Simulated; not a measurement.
**What a change does: geometry relaxation on Be**

System: Be (2 atoms in the cell).
Method of the first run: Kohn-Sham DFT of a periodic cell, PBEsol, built-in PAW, no spin polarisation.

The structure derives from an entry of the Crystallography Open Database. Text and figures count atoms from 1; the logs count them from 0 in places.

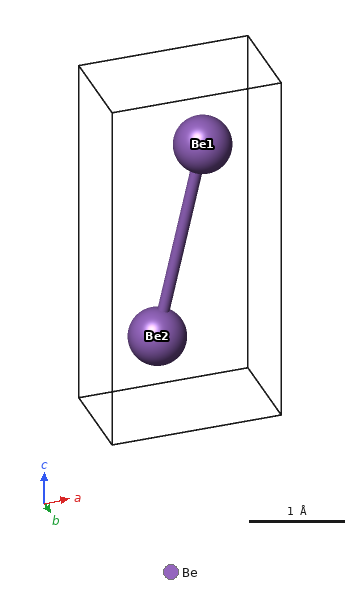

**Figure 1.** The input geometry (ball-and-stick view of the cell of the calculation, seen at an oblique angle; atoms are numbered from 1 in the order of the input). An atom can appear more than once, as a periodic image. Near neighbours in the periodic cell (some may lie outside the picture): Be has 12 Be at 2.23 to 2.29 Å.

### The input, the first run
```yaml
crystal:
  lattice:
    - [2.2853, 0.0, 0.0]
    - [-1.14265, 1.9791278553, 0.0]
    - [0.0, 0.0, 3.5842]
  atoms:
    - { symbol: Be, position: [0.6666666667, 0.3333333333, 0.75] }
    - { symbol: Be, position: [0.3333333333, 0.6666666667, 0.25] }
hamiltonian:
  xc: pbesol
  pseudopotentials: { kind: paw }
kpoints:
  mp_grid: { grid: [13, 13, 8] }
scf:
  occupations: { method: fermi_dirac, width: 0.05 }
output:
  forces: true
  stress: true
  eigenvalues: true
  write_density: true
  write_potential: true
  elf: true
  volumetric_format: npy
relax:
  f_tol: 0.01
  max_steps: 40
  cell: { stress_tol: 0.05 }
```

Command:
```bash
dft run input.yaml --threads 2 --pin off --max-ram 5632MiB --backend cpu --events-out ev --progress --plain --runs-dir out
```

Hardware: 2 threads of Arm Neoverse V1, 112 GiB of memory available, shared host.

### Output, shortened to warnings, some set-up lines, iterations and results (the first run)
```
Basis set: ecut = 420 eV, 311 PW (Γ), exchange–correlation on 32×32×48 points (8 copies of the dense FFT grid, shifted against one another)
Symmetry: 24 space group operations
k-points: 105 of 1352
Initial density: superposition of atomic densities (neutral atoms: chi_scale 0, normalization atom), corrected by the library's trained network
[...]
SCF iter   1: F=—  HF=-180.691384 eV  |F-HF|=—  |Δ(HF+E_count)|=         —  Δρ=1.21e-3  dr2=1.79e-4  ethr=1.77e-3  ⟨swp⟩=5.4  Hψ=5699  notcnv=0
SCF iter   2: F=—  HF=-180.691318 eV  |F-HF|=—  |Δ(HF+E_count)|=   6.63e-5  Δρ=5.65e-4  dr2=3.71e-5  ethr=4.47e-6  ⟨swp⟩=1.4  Hψ=1509  notcnv=0
SCF iter   3: F=—  HF=-180.691347 eV  |F-HF|=—  |Δ(HF+E_count)|=   2.90e-5  Δρ=1.59e-5  dr2=1.68e-8  ethr=9.27e-7  ⟨swp⟩=1.7  Hψ=748  notcnv=0
SCF iter   4: F=-180.691347 eV  HF=-180.691347 eV  |F-HF|=5.14e-11  |Δ(HF+E_count)|=   4.33e-8  Δρ=2.05e-6  dr2=2.87e-10  ethr=4.19e-10  ⟨swp⟩=1.9  Hψ=773  notcnv=0
SCF iter   5: F=-180.691347 eV  HF=-180.691347 eV  |F-HF|=6.82e-13  |Δ(HF+E_count)|=  3.85e-11  Δρ=3.08e-7  dr2=8.19e-12  ethr=7.16e-12  ⟨swp⟩=1.2  Hψ=654  notcnv=0
[... 22 lines ...]
SCF iter   2: F=—  HF=-180.697781 eV  |F-HF|=—  |Δ(HF+E_count)|=   3.97e-5  Δρ=9.22e-6  dr2=1.71e-9  ethr=1.39e-10  ⟨swp⟩=2.0  Hψ=842  notcnv=0
SCF iter   3: F=—  HF=-180.697781 eV  |F-HF|=—  |Δ(HF+E_count)|=   2.95e-9  Δρ=8.11e-7  dr2=3.99e-11  ethr=4.28e-11  ⟨swp⟩=2.0  Hψ=835  notcnv=0
SCF iter   4: F=-180.697781 eV  HF=-180.697781 eV  |F-HF|=1.99e-12  |Δ(HF+E_count)|=  1.45e-11  Δρ=2.86e-7  dr2=4.71e-12  ethr=1.00e-12  ⟨swp⟩=4.0  Hψ=1579  notcnv=0
SCF 6 converged in 4 iterations: F = -180.697781 eV  dr2 = 4.71e-12
relax step   6: F+E_penalty+E_count = -180.69778051 eV  Δ(F+E_penalty+E_count) = +7.228e-5 eV  max|allowed force component| = 9.252e-17 eV/Å  Δτ_max = 0.0000 Å  P = -0.010 …
basis re-selected at this cell: Δ(F+E_penalty+E_count) = +7.228e-5 eV, ΔP = -0.008 GPa vs the last step (what re-selecting the basis moved, of the pressure what is left beyond the Pulay correction that the steps carried, after the strain that the cell walked since its last selection, with what the …
SCF converged after 4 iterations
Free energy (F): -180.697781 eV
Harris-Foulkes:  -180.697781 eV  (|F-HF|=1.99e-12)
Internal energy: -180.696721 eV  (E = F + TS)
E sigma→0 (E₀):  -180.697251 eV
Entropy (-TS):   -0.001060 eV (-0.530 meV/atom)
Fermi energy:    8.007940 eV
--- Per-component energies (eV) ---
  E_band       = 12.382203
  E_kinetic    = 42.343469
  E_local      = 5.673816  (includes V_loc(G=0)·N_el)
  E_nonlocal   = 8.875684
  E_hartree    = 0.083871
  E_xc         = -39.517271
  E_vxc        = -41.936995  (∫ρ·V_xc dr)
  E_paw        = -114.477033  (= ΣΔE_a)
  E_vpaw       = -2.741513  (= ΣTr[D̂ρ^β])
  E_aug_tail   = -0.000001  (compensation charges beyond the density's cutoff)
  E_ewald      = -83.698319
  E_core_change = 0.019063  (= ΣΔE_core)
  E_smearing   = -0.001060  (= −TS)
  E_closure    = 0.000000  (closes the sum)
  Σ components = -180.697781   (vs F -180.697781, Δ=0.00e0)
--- Forces (eV/Å), atoms counted from 1 ---
  atom   1  Be     0.00000000    -0.00000000     0.00000000
  atom   2  Be    -0.00000000     0.00000000    -0.00000000
  max |Σ_I F_I| component: 3.70e-17 eV/Å
--- Stress (GPa, compression-positive) ---
       -0.008394       0.000000       0.000000
        0.000000      -0.008394       0.000000
        0.000000       0.000000      -0.012654
  P = ⅓ Tr σ = -0.0098 GPa (-0.098 kbar)
--- Relaxed structure (5 steps of the walk, 5 accepted, 1 SCFs on fresh bases) ---
  F+E_penalty+E_count = -180.69778051 eV   max|allowed force component| = 9.252e-17 eV/Å   (the final SCF, on the basis selected at the relaxed cell)
  cell:  # Å, volume = 15.6914 Å³
    - [2.2612800350043822, 1.1129967865320933e-32, -3.76795787107219e-33]
    - [-1.1306400175021911, 1.9583259553843597, -1.1068205481054922e-32]
    - [-5.909558745630654e-33, -2.345640240573398e-32, 3.543419909122666]
  atoms:
    - { symbol: Be, position: [0.6666666666666666, 0.3333333333333333, 0.7500000000000001] }
    - { symbol: Be, position: [0.3333333333333333, 0.6666666666666666, 0.25000000000000006] }
```

For the second run the input was changed thus:
```diff
+  dispersion: d3bjatm
-  write_density: true
-  write_potential: true
-  elf: true
-  volumetric_format: npy
```

Predict how the results change.

The total energies belong to different models, so their difference says nothing on which is more stable or more accurate. The volume per atom goes from 7.85 to 7.58 Å³. The SCF takes 21 iterations over all geometry steps against 20. On the same kind of shared host the second run took about 1.8 times as long.

### Output, shortened to warnings, some set-up lines, iterations and results (the second run)
```
Basis set: ecut = 420 eV, 311 PW (Γ), exchange–correlation on 32×32×48 points (8 copies of the dense FFT grid, shifted against one another)
Symmetry: 24 space group operations
k-points: 105 of 1352
Initial density: superposition of atomic densities (neutral atoms: chi_scale 0, normalization atom), corrected by the library's trained network
[...]
SCF iter   1: F=—  HF=-181.155492 eV  |F-HF|=—  |Δ(HF+E_count)|=         —  Δρ=1.21e-3  dr2=1.79e-4  ethr=1.77e-3  ⟨swp⟩=5.4  Hψ=5699  notcnv=0
SCF iter   2: F=—  HF=-181.155426 eV  |F-HF|=—  |Δ(HF+E_count)|=   6.63e-5  Δρ=5.65e-4  dr2=3.71e-5  ethr=4.47e-6  ⟨swp⟩=1.4  Hψ=1509  notcnv=0
SCF iter   3: F=—  HF=-181.155455 eV  |F-HF|=—  |Δ(HF+E_count)|=   2.90e-5  Δρ=1.59e-5  dr2=1.68e-8  ethr=9.27e-7  ⟨swp⟩=1.7  Hψ=748  notcnv=0
SCF iter   4: F=-181.155455 eV  HF=-181.155455 eV  |F-HF|=5.14e-11  |Δ(HF+E_count)|=   4.33e-8  Δρ=2.05e-6  dr2=2.87e-10  ethr=4.19e-10  ⟨swp⟩=1.9  Hψ=773  notcnv=0
SCF iter   5: F=-181.155455 eV  HF=-181.155455 eV  |F-HF|=6.82e-13  |Δ(HF+E_count)|=  3.85e-11  Δρ=3.08e-7  dr2=8.19e-12  ethr=7.16e-12  ⟨swp⟩=1.2  Hψ=654  notcnv=0
[... 23 lines ...]
SCF iter   2: F=—  HF=-181.182385 eV  |F-HF|=—  |Δ(HF+E_count)|=   3.29e-5  Δρ=1.69e-5  dr2=4.24e-9  ethr=4.34e-10  ⟨swp⟩=2.0  Hψ=842  notcnv=0
SCF iter   3: F=—  HF=-181.182385 eV  |F-HF|=—  |Δ(HF+E_count)|=   1.10e-8  Δρ=1.25e-6  dr2=7.49e-11  ethr=1.06e-10  ⟨swp⟩=1.6  Hψ=747  notcnv=0
SCF iter   4: F=-181.182385 eV  HF=-181.182385 eV  |F-HF|=5.68e-14  |Δ(HF+E_count)|=  3.48e-11  Δρ=3.79e-7  dr2=1.23e-11  ethr=1.00e-12  ⟨swp⟩=4.0  Hψ=1602  notcnv=0
SCF 6 converged in 4 iterations: F = -181.182385 eV  dr2 = 1.23e-11
relax step   6: F+E_penalty+E_count = -181.18238465 eV  Δ(F+E_penalty+E_count) = +1.210e-4 eV  max|allowed force component| = 3.978e-16 eV/Å  Δτ_max = 0.0000 Å  P = -0.016 …
basis re-selected at this cell: Δ(F+E_penalty+E_count) = +1.210e-4 eV, ΔP = -0.016 GPa vs the last step (what re-selecting the basis moved, of the pressure what is left beyond the Pulay correction that the steps carried, after the strain that the cell walked since its last selection, with what the …
SCF converged after 4 iterations
Free energy (F): -181.182385 eV
Harris-Foulkes:  -181.182385 eV  (|F-HF|=5.68e-14)
Internal energy: -181.181440 eV  (E = F + TS)
E sigma→0 (E₀):  -181.181912 eV
Entropy (-TS):   -0.000945 eV (-0.473 meV/atom)
Fermi energy:    8.314238 eV
--- Per-component energies (eV) ---
  E_band       = 13.264467
  E_kinetic    = 43.272814
  E_local      = 5.949894  (includes V_loc(G=0)·N_el)
  E_nonlocal   = 9.038971
  E_hartree    = 0.086665
  E_xc         = -39.857508
  E_vxc        = -42.367443  (∫ρ·V_xc dr)
  E_paw        = -114.540733  (= ΣΔE_a)
  E_vpaw       = -2.803098  (= ΣTr[D̂ρ^β])
  E_aug_tail   = -0.000001  (compensation charges beyond the density's cutoff)
  E_ewald      = -84.658866
  E_disp       = -0.491738  (pairwise vdW)
  E_core_change = 0.019063  (= ΣΔE_core)
  E_smearing   = -0.000945  (= −TS)
  E_closure    = 0.000000  (closes the sum)
  Σ components = -181.182385   (vs F -181.182385, Δ=0.00e0)
--- Forces (eV/Å), atoms counted from 1 ---
  atom   1  Be     0.00000000    -0.00000000     0.00000000
  atom   2  Be    -0.00000000     0.00000000    -0.00000000
  max |Σ_I F_I| component: 7.40e-17 eV/Å
--- Stress (GPa, compression-positive) ---
       -0.015363       0.000000       0.000000
       -0.000000      -0.015363       0.000000
        0.000000       0.000000      -0.017818
  P = ⅓ Tr σ = -0.0162 GPa (-0.162 kbar)
--- Relaxed structure (5 steps of the walk, 5 accepted, 1 SCFs on fresh bases) ---
  F+E_penalty+E_count = -181.18238465 eV   max|allowed force component| = 3.978e-16 eV/Å   (the final SCF, on the basis selected at the relaxed cell)
  cell:  # Å, volume = 15.1642 Å³
    - [2.2343218189209626, -3.70998928844031e-33, -5.7968582631879855e-34]
    - [-1.1171609094604813, 1.934979455415408, -2.220270345869868e-33]
[...]
```

### The two runs side by side

| quantity | the first run | the second run |
| --- | --- | --- |
| outcome | converged | converged |
| free energy per atom (eV) | −90.3489 | −90.5912 |
| energy per atom, smearing taken to zero (eV) | −90.3486 | −90.5910 |
| gap on the mesh (eV) | 0.00 | 0.00 |
| pressure (GPa) | −0.01 | −0.02 |
| volume per atom (Å³) | 7.85 | 7.58 |
| largest force (eV/Å) | 0.000 | 0.000 |
| SCF iterations | 20 | 21 |
| irreducible k-points | 105 | 105 |
| wall time (shared host) | 3 s | 5.6 s |
